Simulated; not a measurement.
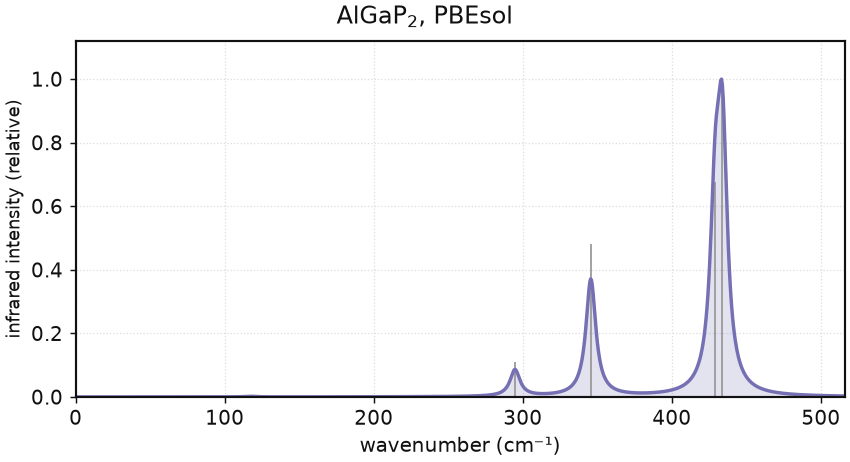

Figure. Infrared spectrum of the zone-centre phonons for AlGaP₂, space group P-4m2 (No. 115). Lines are broadened by Lorentzians of 8 cm⁻¹ full width; the spectrum is scaled to its strongest line. These are zero-field (TO) frequencies; inactive modes don't show.

The strongest infrared line is at 433.9 cm⁻¹, followed by 429.1 (68 % of it), 345.7 (48 % of it) and 294.8 (11 % of it).

Computed with an electronic-structure code: perturbation theory at the zone centre of a relaxed insulator, optical modes (intensities summed over a level), dielectric tensors and Born charges, a negative frequency is imaginary, spin-unpolarised plane waves. Level: PBEsol.

periodic directions 3; potentials PAW; wave cutoff 420 eV; k mesh 6×6×4.

Structure:
```
CELL_PARAMETERS angstrom
3.86078 0.00000 0.00000
0.00000 3.86078 0.00000
0.00000 0.00000 5.44648
ATOMIC_POSITIONS crystal
Al 0.50000 0.50000 0.50000
Ga 0.00000 0.00000 0.00000
P 0.00000 0.50000 0.24974
P 0.50000 0.00000 0.75026
```

Keep in mind: response not fully shown to be converged on the k mesh.

The PBEsol phonon run behind this took 3.3 min (wall time) on 2 threads of Arm Neoverse N1, with a peak memory of 0.94 GiB. The command was `dft run input.yaml --threads 2 --pin off --max-ram 2211MiB --backend cpu --events-out ev --progress --plain --runs-dir out`. The host was shared, and the program was a development build.
